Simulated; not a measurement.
# CdI2: tests of the settings, part 2 of 3

This session on CdI2 sets out to make a base run at the listed cell, then relax the cell with several choices of functional.

DFT PBE, scalar-relativistic, plane waves, PAW for the base; runs at other levels say so in their headings and inputs. Steps at another level of theory say so in their titles or inputs.

### Step 4. Relaxation, functional: LDA

input.yaml

```yaml
crystal:
  lattice:
    - [2.1478855985, 1.2400823285, 14.5999310998]
    - [-2.1478855985, 1.2400823285, 14.5999310998]
    - [0.0, -2.4801646569, 14.5999310998]
  atoms:
    - { symbol: Cd, position: [0.0, 0.0, 0.0] }
    - { symbol: Cd, position: [0.5, 0.5, 0.5] }
    - { symbol: I, position: [0.79422406, 0.79422406, 0.79422406] }
    - { symbol: I, position: [0.37244373, 0.37244373, 0.37244373] }
    - { symbol: I, position: [0.20577594, 0.20577594, 0.20577594] }
    - { symbol: I, position: [0.62755627, 0.62755627, 0.62755627] }
basis:
  ecutwfc: 420
kpoints:
  mp_grid: { grid: [9, 9, 9] }
hamiltonian:
  xc: lda
scf:
  occupations: { method: gaussian, width: 0.02 }
output:
  forces: true
  stress: true
  eigenvalues: true
relax:
  adjacent_minimum: "off"
  f_tol: 0.01
  max_steps: 60
  cell: { stress_tol: 0.05 }
```

On the command line:

```bash
$ dft run input.yaml --threads 1 --pin off --max-ram 3072MiB --backend cpu --events-out ev --progress --plain --runs-dir out
```

Output:

```text
basis.fft_grid_basis auto: the FFT boxes are laid along the combinations [[1, 0, -1], [0, 1, -1], [0, 0, 1]] of the cell's own vectors, 4.296, 4.296 and 14.809 Å long. The dense box has 30×30×100 points. Along the cell's own vectors, as sized, it would have 100×100×100, 11.11 times as many. Of the 12 symmetry operations that the crystal satisfies within crystal.symmetry.tolerance (time reversal apart; of a slab, those that keep its plane) the dense box along the cell's own vectors carries 12, and the one as laid loses 8 of those. basis.fft_grid_basis: typed keeps the cell's own vectors: state it where this run's energies or levels are differenced outside the engine with another run's, or held beside a run that keeps those vectors.
Engine: dft, x86_64-unknown-linux-gnu
Pseudopotentials: kind: paw
Pseudopotential: Cd, paw, valence charge 20, recommended cutoff 420 eV (normal), Cd.paw
Pseudopotential: I, paw, valence charge 17, recommended cutoff 420 eV (normal), I.paw
Functional definition: SPW92
  exchange = slater_x
  correlation = pw_c
Crystal: 6 atoms, lattice volume = 233.326 Å³
Basis set: ecut = 420 eV, 4561 PW (Γ), FFT grids on a1−a3, a2−a3, a3
Bands: 65, of which v1, the nominal top of the filled ones, is band 54 counted from 1 (53 counted from 0)
Symmetry: 12 space group operations
Space group: R-3m (ITA 166), of the structure as read, at distance tolerance 6.2e-5 Å
k-points: 85 of 729
Non-local potential: Cd, projectors of the file, l = 0: 3, l = 1: 2, l = 2: 2, l = 3: 1
Non-local potential: I, projectors of the file, l = 0: 2, l = 1: 2, l = 2: 2, l = 3: 2
PAW form: soft (Blöchl's): semilocal exchange-correlation on the pseudo side does not see the compensation charge
PAW frozen core: Cd, regenerated for the run's functional, and the local potential with it (the file was generated under x = pbe(κ = 0.804, μ = 0.2195149727645171), c = pbe(β = 0.06672455060314922))
PAW frozen core: I, regenerated for the run's functional, and the local potential with it (the file was generated under x = pbe(κ = 0.804, μ = 0.2195149727645171), c = pbe(β = 0.06672455060314922))
PAW one-centre angular grid: Cd, 590 points (default); XC on 64 Gauss nodes
PAW one-centre angular grid: I, 590 points (default); XC on 64 Gauss nodes
Initial density: superposition of atomic densities (neutral atoms: chi_scale 0, normalization atom), corrected by the library's trained network
Initial wavefunctions: pseudopotential atomic-orbital guess
Functional: x = slater, c = lda
SCF iter   1: F=—  HF=-45662.235325 eV  |F-HF|=—  |Δ(HF+E_count)|=         —  Δρ=5.78e-3  dr2=5.09e-2  ethr=1.77e-3  ⟨swp⟩=7.8  Hψ=22592  notcnv=0  defer=15
preconditioner: auto → Resta (q_TF=auto, 2.400 Å⁻¹)  ε∞=3.5  [insulator: Δε(μ)=2.165 eV  Ē_g=11.091 eV  σ=0.020 eV  W_gap=1.00  n_scr=58 (ndim 8)  ℏωp=17.5 eV  f_vac=0.199  D(μ)=0.00/eV (n_scr^D=0)  ε∞_Penn≈3.5]
SCF iter   2: F=—  HF=-45662.221441 eV  |F-HF|=—  |Δ(HF+E_count)|=   1.39e-2  Δρ=2.53e-3  dr2=1.36e-2  ethr=4.71e-5  ⟨swp⟩=2.5  Hψ=8805  notcnv=0  defer=509
SCF iter   3: F=—  HF=-45662.218872 eV  |F-HF|=—  |Δ(HF+E_count)|=   2.57e-3  Δρ=7.40e-4  dr2=1.08e-3  ethr=1.26e-5  ⟨swp⟩=2.5  Hψ=6558  notcnv=0  defer=509
SCF iter   4: F=—  HF=-45662.218739 eV  |F-HF|=—  |Δ(HF+E_count)|=   1.34e-4  Δρ=2.33e-4  dr2=1.09e-4  ethr=1.00e-6  ⟨swp⟩=2.0  Hψ=6886  notcnv=0  defer=509
SCF iter   5: F=—  HF=-45662.218745 eV  |F-HF|=—  |Δ(HF+E_count)|=   6.45e-6  Δρ=4.80e-5  dr2=6.74e-6  ethr=1.01e-7  ⟨swp⟩=2.0  Hψ=7031  notcnv=0  defer=509
SCF iter   6: F=—  HF=-45662.218458 eV  |F-HF|=—  |Δ(HF+E_count)|=   2.87e-4  Δρ=1.32e-5  dr2=7.08e-7  ethr=6.24e-9  ⟨swp⟩=2.0  Hψ=6950  notcnv=0  defer=509
SCF iter   7: F=-45662.218458 eV  HF=-45662.218458 eV  |F-HF|=2.29e-8  |Δ(HF+E_count)|=   1.94e-7  Δρ=3.25e-6  dr2=6.24e-8  ethr=9.26e-11  ⟨swp⟩=12.5  Hψ=26717  notcnv=0
SCF 1 converged in 7 iterations: F = -45662.218458 eV  dr2 = 6.24e-8
relax step   1: F+E_penalty+E_count = -45662.21845781 eV  Δ(F+E_penalty+E_count) = +0.000e0 eV  max|allowed force component| = 3.239e-1 eV/Å  Δτ_max = 0.0000 Å  P = -2.571 GPa  Ω = 233.326 Å³  (7 SCF iters, dr2 threshold 1.00e-7 eV, accepted)
Crystal: 6 atoms, lattice volume = 210.084 Å³
Basis set: ecut = 420 eV, 4037 PW (Γ), FFT grids on a1−a3, a2−a3, a3
Initial density: handed on by an earlier stage of this run
Initial wavefunctions: those handed on with the density
iter 1 solved again at ethr=2.07e-4 eV; its pass at ethr=3.10e-3 eV (dr2=2.23e-1 eV) is discarded
SCF iter   1: F=—  HF=-45662.466138 eV  |F-HF|=—  |Δ(HF+E_count)|=         —  Δρ=5.33e-3  dr2=2.22e-1  ethr=2.07e-4  ⟨swp⟩=2.8  Hψ=24882  notcnv=0
preconditioner: auto → Resta (q_TF=auto, 2.442 Å⁻¹)  ε∞=3.6  [insulator: Δε(μ)=2.133 eV  Ē_g=11.531 eV  σ=0.020 eV  W_gap=1.00  n_scr=58 (ndim 8)  ℏωp=18.5 eV  f_vac=0.143  D(μ)=0.00/eV (n_scr^D=0)  ε∞_Penn≈3.6]
SCF iter   2: F=—  HF=-45662.411447 eV  |F-HF|=—  |Δ(HF+E_count)|=   5.47e-2  Δρ=1.91e-3  dr2=1.50e-2  ethr=2.05e-4  ⟨swp⟩=3.8  Hψ=9941  notcnv=0  defer=1
SCF iter   3: F=—  HF=-45662.407503 eV  |F-HF|=—  |Δ(HF+E_count)|=   3.94e-3  Δρ=7.37e-4  dr2=1.40e-3  ethr=1.39e-5  ⟨swp⟩=2.5  Hψ=7291  notcnv=0  defer=529
SCF iter   4: F=—  HF=-45662.407177 eV  |F-HF|=—  |Δ(HF+E_count)|=   3.26e-4  Δρ=2.36e-4  dr2=1.16e-4  ethr=1.30e-6  ⟨swp⟩=2.0  Hψ=7175  notcnv=0  defer=529
SCF iter   5: F=—  HF=-45662.406882 eV  |F-HF|=—  |Δ(HF+E_count)|=   2.95e-4  Δρ=6.08e-5  dr2=1.01e-5  ethr=1.08e-7  ⟨swp⟩=2.0  Hψ=9323  notcnv=0  defer=529
SCF iter   6: F=—  HF=-45662.406884 eV  |F-HF|=—  |Δ(HF+E_count)|=   2.15e-6  Δρ=1.99e-5  dr2=9.72e-7  ethr=9.33e-9  ⟨swp⟩=2.8  Hψ=9052  notcnv=0  defer=529
SCF iter   7: F=-45662.406885 eV  HF=-45662.406885 eV  |F-HF|=3.57e-8  |Δ(HF+E_count)|=   6.72e-7  Δρ=2.85e-6  dr2=2.92e-8  ethr=5.56e-10  ⟨swp⟩=10.7  Hψ=24646  notcnv=0
SCF 2 converged in 7 iterations: F = -45662.406885 eV  dr2 = 2.92e-8
relax step   2: F+E_penalty+E_count = -45662.40688493 eV  Δ(F+E_penalty+E_count) = -1.884e-1 eV  max|allowed force component| = 1.136e-1 eV/Å  Δτ_max = 0.0355 Å  P = +0.083 GPa  Ω = 210.084 Å³  energy of the carried Pulay correction = +4.232e-3 eV  (7 SCF iters, dr2 threshold 6.00e-7 eV, accepted)
Crystal: 6 atoms, lattice volume = 199.132 Å³
Basis set: ecut = 420 eV, 3861 PW (Γ), FFT grids on a1−a3, a2−a3, a3
iter 1 solved again at ethr=1.98e-4 eV; its pass at ethr=3.10e-3 eV (dr2=2.13e-1 eV) is discarded
SCF iter   1: F=—  HF=-45662.488575 eV  |F-HF|=—  |Δ(HF+E_count)|=         —  Δρ=7.29e-3  dr2=2.17e-1  ethr=1.98e-4  ⟨swp⟩=2.6  Hψ=25369  notcnv=0
preconditioner: auto → Resta (q_TF=auto, 2.464 Å⁻¹)  ε∞=3.7  [insulator: Δε(μ)=2.003 eV  Ē_g=11.524 eV  σ=0.020 eV  W_gap=1.00  n_scr=58 (ndim 8)  ℏωp=19.0 eV  f_vac=0.092  D(μ)=0.00/eV (n_scr^D=0)  ε∞_Penn≈3.7]
SCF iter   2: F=—  HF=-45662.434591 eV  |F-HF|=—  |Δ(HF+E_count)|=   5.40e-2  Δρ=2.22e-3  dr2=1.27e-2  ethr=1.98e-4  ⟨swp⟩=4.2  Hψ=11318  notcnv=0
SCF iter   3: F=—  HF=-45662.431867 eV  |F-HF|=—  |Δ(HF+E_count)|=   2.72e-3  Δρ=8.82e-4  dr2=1.04e-3  ethr=1.18e-5  ⟨swp⟩=3.0  Hψ=9982  notcnv=0  defer=57
SCF iter   4: F=—  HF=-45662.431926 eV  |F-HF|=—  |Δ(HF+E_count)|=   5.90e-5  Δρ=2.62e-4  dr2=1.20e-4  ethr=9.67e-7  ⟨swp⟩=2.0  Hψ=7736  notcnv=0  defer=56
SCF iter   5: F=—  HF=-45662.431660 eV  |F-HF|=—  |Δ(HF+E_count)|=   2.66e-4  Δρ=6.59e-5  dr2=9.75e-6  ethr=1.11e-7  ⟨swp⟩=2.4  Hψ=9483  notcnv=0  defer=56
SCF iter   6: F=—  HF=-45662.431661 eV  |F-HF|=—  |Δ(HF+E_count)|=   1.67e-6  Δρ=2.72e-5  dr2=1.28e-6  ethr=9.03e-9  ⟨swp⟩=2.0  Hψ=9100  notcnv=0  defer=56
SCF iter   7: F=-45662.431662 eV  HF=-45662.431662 eV  |F-HF|=1.74e-8  |Δ(HF+E_count)|=   4.90e-7  Δρ=4.02e-6  dr2=3.31e-8  ethr=5.56e-10  ⟨swp⟩=7.5  Hψ=22826  notcnv=0
SCF 3 converged in 7 iterations: F = -45662.431662 eV  dr2 = 3.31e-8
relax step   3: F+E_penalty+E_count = -45662.43166179 eV  Δ(F+E_penalty+E_count) = -2.478e-2 eV  max|allowed force component| = 4.379e-2 eV/Å  Δτ_max = 0.1030 Å  P = +0.253 GPa  Ω = 199.132 Å³  energy of the carried Pulay correction = +6.508e-3 eV  (7 SCF iters, dr2 threshold 6.00e-7 eV, accepted)
[... 10 lines left out ...]
relax step   4: F+E_penalty+E_count = -45662.44599116 eV  Δ(F+E_penalty+E_count) = -1.433e-2 eV  max|allowed force component| = 2.294e-2 eV/Å  Δτ_max = 0.0017 Å  P = +0.055 GPa  Ω = 199.886 Å³  energy of the carried Pulay correction = +6.345e-3 eV  (5 SCF iters, dr2 threshold 6.00e-7 eV, accepted)
[... 10 lines left out ...]
relax step   5: F+E_penalty+E_count = -45662.44858379 eV  Δ(F+E_penalty+E_count) = -2.593e-3 eV  max|allowed force component| = 1.735e-4 eV/Å  Δτ_max = 0.0035 Å  P = +0.041 GPa  Ω = 199.628 Å³  energy of the carried Pulay correction = +6.401e-3 eV  (5 SCF iters, dr2 threshold 1.29e-7 eV, accepted)
Initial wavefunctions: pseudopotential atomic-orbital guess (no wavefunctions were taken with the density)
iter 1 solved again at ethr=1.41e-6 eV; its pass at ethr=3.10e-3 eV (dr2=1.52e-3 eV) is discarded
SCF iter   1: F=—  HF=-45662.442991 eV  |F-HF|=—  |Δ(HF+E_count)|=         —  Δρ=1.79e-4  dr2=9.73e-6  ethr=1.41e-6  ⟨swp⟩=3.9  Hψ=34677  notcnv=0
preconditioner: auto → Resta (q_TF=auto, 2.463 Å⁻¹)  ε∞=3.7  [insulator: Δε(μ)=2.124 eV  Ē_g=11.446 eV  σ=0.020 eV  W_gap=1.00  n_scr=58 (ndim 8)  ℏωp=19.0 eV  f_vac=0.092  D(μ)=0.00/eV (n_scr^D=0)  ε∞_Penn≈3.7]
SCF iter   2: F=—  HF=-45662.442998 eV  |F-HF|=—  |Δ(HF+E_count)|=   7.15e-6  Δρ=8.50e-5  dr2=2.37e-6  ethr=9.01e-9  ⟨swp⟩=2.0  Hψ=9395  notcnv=0
SCF iter   3: F=—  HF=-45662.443040 eV  |F-HF|=—  |Δ(HF+E_count)|=   4.17e-5  Δρ=1.93e-5  dr2=1.32e-7  ethr=2.19e-9  ⟨swp⟩=2.2  Hψ=10124  notcnv=0
SCF iter   4: F=—  HF=-45662.443040 eV  |F-HF|=—  |Δ(HF+E_count)|=   5.69e-9  Δρ=1.73e-6  dr2=2.71e-9  ethr=1.22e-10  ⟨swp⟩=2.0  Hψ=10081  notcnv=0
SCF iter   5: F=—  HF=-45662.443040 eV  |F-HF|=—  |Δ(HF+E_count)|=  2.98e-10  Δρ=4.67e-7  dr2=2.58e-10  ethr=2.51e-12  ⟨swp⟩=2.0  Hψ=7174  notcnv=0
SCF iter   6: F=-45662.443040 eV  HF=-45662.443040 eV  |F-HF|=1.46e-11  |Δ(HF+E_count)|=  3.64e-11  Δρ=7.62e-8  dr2=1.14e-11  ethr=1.00e-12  ⟨swp⟩=6.3  Hψ=20987  notcnv=0
SCF 6 converged in 6 iterations: F = -45662.443040 eV  dr2 = 1.14e-11
relax step   6: F+E_penalty+E_count = -45662.44304001 eV  Δ(F+E_penalty+E_count) = +5.544e-3 eV  max|allowed force component| = 1.916e-4 eV/Å  Δτ_max = 0.0000 Å  P = +0.029 GPa  Ω = 199.628 Å³  stress off target by 3.36e-2 GPa  SCF on the basis re-selected at this cell (its energy is not comparable with the rows above)  (6 SCF iters)
basis re-selected at this cell: Δ(F+E_penalty+E_count) = +5.544e-3 eV, ΔP = -0.012 GPa vs the last step (what re-selecting the basis moved, of the pressure what is left beyond the Pulay correction that the steps carried, after the strain that the cell walked since its last selection, with what the two solves' SCF thresholds leave and, on support functions, any second-order correction that the steps lacked; it is no measure of the basis error at this ecutwfc). The dense FFT grid was sized anew with the basis: this SCF ran on 30×30×96 points, the steps before it on 30×30×100, so part of this shift can come from that change (see relax.cell in the input reference). This SCF's stress stands 3.36e-2 GPa from its target on what of the cell is left free (relax.cell.stress_tol is 5.00e-2 GPa) and its largest allowed force component is 1.92e-4 eV/Å (relax.f_tol is 1.00e-2 eV/Å): within both
SCF converged after 6 iterations
Free energy (F): -45662.443040 eV
Harris-Foulkes:  -45662.443040 eV  (|F-HF|=1.46e-11)
Internal energy: -45662.443040 eV  (E = F + TS)
E sigma→0 (E₀):  -45662.443040 eV
Fermi energy:    8.036439 eV
--- Per-component energies (eV) ---
  E_band       = -2449.282099
  E_kinetic    = 1771.522051
  E_local      = -16130.788628  (includes V_loc(G=0)·N_el)
  E_nonlocal   = -260.149917
  E_hartree    = 7945.200210
  E_xc         = -860.808775
  E_vxc        = -958.098695  (∫ρ·V_xc dr)
  E_paw        = -26535.106128  (= ΣΔE_a)
  E_vpaw       = -2762.167489  (= ΣTr[D̂ρ^β])
  E_aug_tail   = 0.000263  (compensation charges beyond the density's cutoff)
  E_ewald      = -11596.970113
  E_core_change = 4.657998  (= ΣΔE_core)
  E_smearing   = -0.000000  (= −TS)
  E_closure    = 0.000000  (closes the sum)
  Σ components = -45662.443040   (vs F -45662.443040, Δ=0.00e0)
--- Forces (eV/Å), atoms counted from 1 ---
  atom   1  Cd     0.00000000     0.00000000     0.00000000
  atom   2  Cd    -0.00000000     0.00000000    -0.00000000
  atom   3  I      0.00000000    -0.00000000    -0.00019165
  atom   4  I      0.00000000    -0.00000000    -0.00009605
  atom   5  I     -0.00000000     0.00000000     0.00019165
  atom   6  I     -0.00000000     0.00000000     0.00009605
  max |Σ_I F_I| component: 1.16e-18 eV/Å
--- Stress (GPa, compression-positive) ---
        0.033624       0.000000      -0.000000
        0.000000       0.033624      -0.000000
       -0.000000      -0.000000       0.018616
  P = ⅓ Tr σ = 0.0286 GPa (0.286 kbar)
--- Band table (eV; the first three rows and the last of 85) ---
  k-point 0: bands = ["-94.4009", "-94.3859", "-55.5530", "-55.5530", "-55.5457", "-55.5384", "-55.5384", "-55.5300", "-36.9448", "-36.9448", "-36.9448", "-36.9448", "-36.9316", "-36.9316", "-36.9312", "-36.9312", "-36.9305", "-36.9305", "-36.9305", "-36.9305", "-36.9257", "-36.9255", "-36.9196", "-36.9196", "-36.9192", "-36.9192", "-36.9145", "-36.9143", "-5.5941", "-5.3528", "-5.0544", "-4.7366", "-0.7890", "-0.7890", "-0.7745", "-0.7745", "-0.6614", "-0.6349", "-0.5524", "-0.5524", "-0.5376", "-0.5376", "2.7801", "3.7363", "5.0036", "6.4148", "6.4148", "6.5997", "6.5997", "6.7573", "6.7573", "6.8140", "6.9573", "6.9573", "9.3175", "10.6894", "11.1408", "11.2905", "13.0026", "13.0026", "13.1424", "13.1424", "14.4963", "15.4779", "15.5399"]
  k-point 1: bands = ["-94.4009", "-94.3859", "-55.5530", "-55.5530", "-55.5456", "-55.5384", "-55.5384", "-55.5300", "-36.9448", "-36.9448", "-36.9447", "-36.9447", "-36.9316", "-36.9316", "-36.9312", "-36.9312", "-36.9305", "-36.9305", "-36.9304", "-36.9304", "-36.9256", "-36.9254", "-36.9196", "-36.9196", "-36.9192", "-36.9192", "-36.9144", "-36.9143", "-5.5233", "-5.2911", "-5.0245", "-4.7280", "-0.7777", "-0.7636", "-0.7631", "-0.7448", "-0.6445", "-0.6205", "-0.5570", "-0.5508", "-0.5421", "-0.5361", "2.8529", "3.6428", "5.0766", "5.9213", "5.9908", "6.2343", "6.3474", "6.3882", "6.5195", "6.7689", "6.8839", "6.9549", "9.8901", "10.6479", "11.6588", "11.7889", "12.6820", "12.9875", "13.2103", "13.3776", "14.5715", "14.5869", "14.8516"]
  k-point 2: bands = ["-94.4009", "-94.3859", "-55.5531", "-55.5530", "-55.5456", "-55.5385", "-55.5384", "-55.5300", "-36.9448", "-36.9447", "-36.9445", "-36.9444", "-36.9316", "-36.9316", "-36.9313", "-36.9312", "-36.9305", "-36.9305", "-36.9302", "-36.9302", "-36.9255", "-36.9253", "-36.9196", "-36.9196", "-36.9193", "-36.9192", "-36.9143", "-36.9141", "-5.3302", "-5.1297", "-4.9448", "-4.7090", "-0.7560", "-0.7412", "-0.7056", "-0.6705", "-0.5970", "-0.5775", "-0.5626", "-0.5452", "-0.5384", "-0.5239", "3.0360", "3.3398", "4.6520", "5.0284", "5.4134", "5.7137", "5.8719", "5.8973", "5.9822", "6.7213", "6.8374", "6.8752", "10.1283", "10.3420", "11.7805", "12.3014", "13.2157", "13.5024", "13.5714", "13.8010", "13.9668", "14.0775", "14.6354"]
  k-point 84: bands = ["-94.4009", "-94.3859", "-55.5530", "-55.5530", "-55.5456", "-55.5384", "-55.5384", "-55.5300", "-36.9448", "-36.9448", "-36.9447", "-36.9447", "-36.9316", "-36.9316", "-36.9312", "-36.9312", "-36.9305", "-36.9305", "-36.9304", "-36.9304", "-36.9256", "-36.9254", "-36.9196", "-36.9196", "-36.9192", "-36.9192", "-36.9144", "-36.9142", "-5.4448", "-5.4289", "-4.8562", "-4.8377", "-0.7777", "-0.7631", "-0.7620", "-0.7478", "-0.6393", "-0.6240", "-0.5570", "-0.5508", "-0.5421", "-0.5361", "3.1521", "3.1874", "5.5654", "5.6577", "6.1649", "6.2523", "6.2886", "6.3558", "6.5193", "6.6216", "6.8122", "6.9257", "10.3060", "10.3344", "11.7095", "11.7200", "12.7507", "12.8479", "13.2546", "13.3321", "14.5521", "14.7234", "14.9639"]
--- Relaxed structure (5 steps of the walk, 5 accepted, 1 SCFs on fresh bases) ---
  F+E_penalty+E_count = -45662.44304001 eV   max|allowed force component| = 1.916e-4 eV/Å   (the final SCF, on the basis selected at the relaxed cell)
  cell:  # Å, volume = 199.6280 Å³
    - [2.08081400217233, 1.2013585243029283, 13.309576213454632]
    - [-2.08081400217233, 1.2013585243029283, 13.309576213454632]
    - [-6.462475112430289e-17, -2.402717048560278, 13.309576213458747]
  atoms:
    - { symbol: Cd, position: [7.673613233117138e-20, 7.673613233116916e-20, 7.673613233147122e-20] }
    - { symbol: Cd, position: [0.49999999999999994, 0.5, 0.49999999999999994] }
    - { symbol: I, position: [0.7909574211871707, 0.7909574211871708, 0.7909574211871708] }
    - { symbol: I, position: [0.375712229118713, 0.375712229118713, 0.375712229118713] }
    - { symbol: I, position: [0.2090425788128293, 0.20904257881282934, 0.20904257881282934] }
    - { symbol: I, position: [0.6242877708812871, 0.6242877708812871, 0.6242877708812871] }
```

It took 4.5 min on 1 thread of an x86-64 CPU, shared host; peak memory 1.1 GiB.

The steps of the relaxation:

| step | energy from step 1 (eV/cell) | largest force component (eV/Å) | pressure (GPa) | volume (Å³) |
| --- | --- | --- | --- | --- |
| 1 | 0.0000 | 0.3239 | -2.57 | 233.33 |
| 2 | -0.1884 | 0.1136 | 0.08 | 210.08 |
| 3 | -0.2132 | 0.0438 | 0.25 | 199.13 |
| 4 | -0.2275 | 0.0229 | 0.05 | 199.89 |
| 5 | -0.2301 | 0.0002 | 0.04 | 199.63 |
| 6 | -0.2246 | 0.0002 | 0.03 | 199.63 |

Step 1 is the start. Step 6 repeats the geometry before it on a plane-wave basis chosen anew for that cell, so its energy need not be comparable with the rows above.

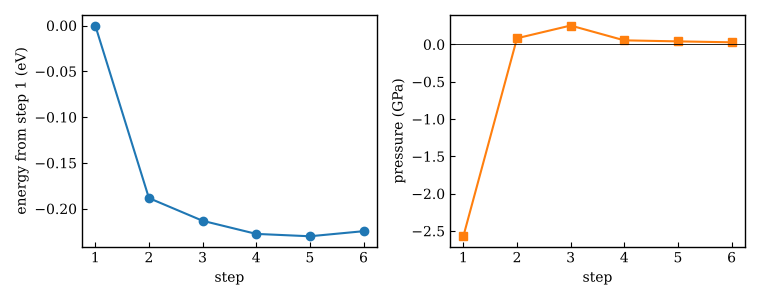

Energy and pressure along the relaxation.

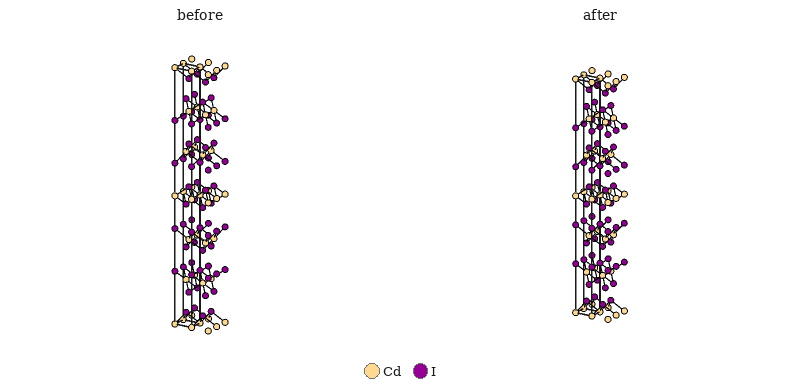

The structure before (left) and after (right) the relaxation, drawn at the same scale.

Lengths and angles in the start's conventional setting:

|  | before | after | change |
| --- | --- | --- | --- |
| a (Å) | 4.296 | 4.162 | -3.1 % |
| b (Å) | 4.296 | 4.162 | -3.1 % |
| c (Å) | 43.800 | 39.929 | -8.8 % |
| volume (Å³/atom) | 38.89 | 33.27 | -14.4 % |
| shortest distance (Å) | 3.014 | 2.939 | -2.5 % |
| space group (0.01 Å) | R-3m | R-3m | same |

The run keeps the 12 symmetry operations of the start, so it could not have lowered the symmetry.

Result: -7610.4072 eV/atom at zero smearing, volume 33.27 Å³/atom and a gap of 2.12 eV on the mesh.

(Continued in part 3 of 3.)
